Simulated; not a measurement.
YSF

Input file:

```
crystal:
  lattice:
    - [3.7655817132, 0.0, 0.0]
    - [0.0, 3.7655817132, 0.0]
    - [0.0, 0.0, 6.7924703171]
  atoms:
    - { symbol: "Y", position: [0.0, 0.5, 0.2266526741] }
    - { symbol: "Y", position: [0.5, 0.0, 0.7733473259] }
    - { symbol: S, position: [0.0, 0.5, 0.6455420184] }
    - { symbol: S, position: [0.5, 0.0, 0.3544579816] }
    - { symbol: F, position: [0.0, 0.0, 0.0] }
    - { symbol: F, position: [0.5, 0.5, 0.0] }
kpoints:
  mp_grid: { grid: [8, 8, 4] }
  band_path:
    path:
      - [0.0, 0.0, 0.0]
      - [0.0, 0.5, 0.0]
      - [0.5, 0.5, 0.0]
      - [0.0, 0.0, 0.5]
      - [0.0, 0.5, 0.5]
      - [0.5, 0.5, 0.5]
    npoints: 1
hamiltonian:
  xc: r2scan
  dispersion: rvv10
scf:
  occupations: { method: fermi_dirac, width: 0.03 }
  n_extra_bands: 5
output:
  forces: true
  stress: true
  eigenvalues: true
  write_density: true
  write_potential: true
  elf: true
  volumetric_format: npy
```

Command:

```sh
dft run input.yaml --threads 2 --pin off --max-ram 2211MiB --backend cpu --events-out ev --progress --plain --runs-dir out
```

Below, planes, directions and counts refer to the conventional cell (a = 3.77 Å, b = 3.77 Å, c = 6.79 Å, α = 90.00°, β = 90.00°, γ = 90.00°).

Space group P4/nmm; a structure from a database of computed crystals, not necessarily the ambient phase; started from the database structure prototype, which need not be the ambient phase.

Computed with an electronic-structure code, DFT, r2SCAN+rVV10, plane waves, PAW.

Core electrons are frozen (PAW), and the valence fields are smoothed inside the atomic spheres.

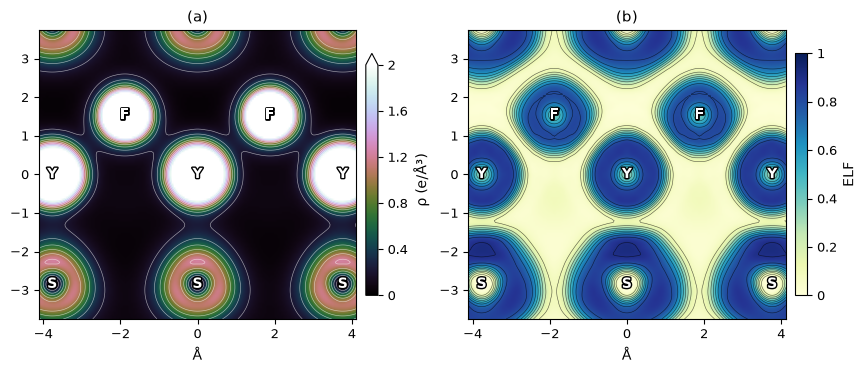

Figure 1. (a) valence electron density; (b) electron localisation function on the (100) plane of the conventional cell.

> What does the map show?

Atoms in the plane: Y, S and F.
Y–F (2.43 Å): ρ at the midpoint is about 0.25 e/Å³; the ELF is about 0.05 at the midpoint: a closed-shell, largely ionic contact.
Y–S (2.85 Å): ρ is about 0.25 e/Å³ halfway; the ELF peaks at about 0.90 in the valence shell of S, 0.9 Å from its nucleus, and is about 0.40 at the midpoint; an ionic contact with no shared pair.
Between the atoms the lowest density in this plane is 0.03 e/Å³.
The features right at Y lie inside the PAW spheres, where the map follows smoothed inner orbitals and isn't to be read closely.

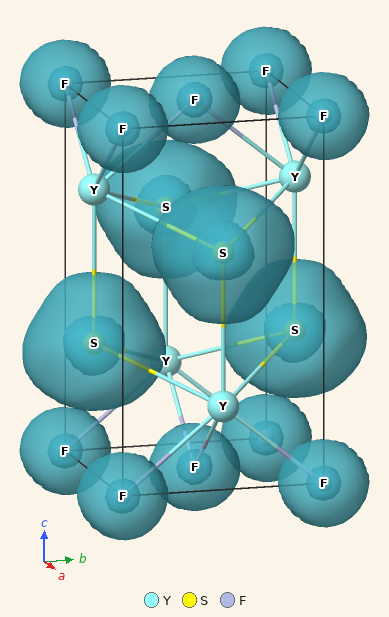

Figure 2. Isosurface of the electron localisation function at 0.7 (cyan), seen slightly off an axis. Only the valence region is drawn (cores and ρ < 0.01 e/Å³ removed). Sticks mark near contacts.

> Identify the bonds, lone pairs and shells in this picture.

The ELF exceeds this value in two regions wrapped around F (the valence shell of each) and two regions wrapped around S (the valence shell of each), counted in one cell of 6 atoms. Any copies at cell faces, edges or corners count once. Along the contacts the grid gives the following. Y–S (2.80 Å): the ELF peaks at about 0.90 in the valence shell of S, 0.9 Å from its nucleus, and is about 0.30 at the midpoint: a largely ionic contact.

> Does the calculation make it a metal, or give it a gap?

It is gapped, with a Kohn–Sham gap of 1.7 eV on the k-point mesh, an upper bound to the gap of this method.

The r2SCAN+rVV10 single point behind this (6 atoms in its input) took 42 s of wall time on 2 threads of AMD EPYC (Zen 3), with a peak memory of 0.75 GiB. The host was shared, and the program was a development build.
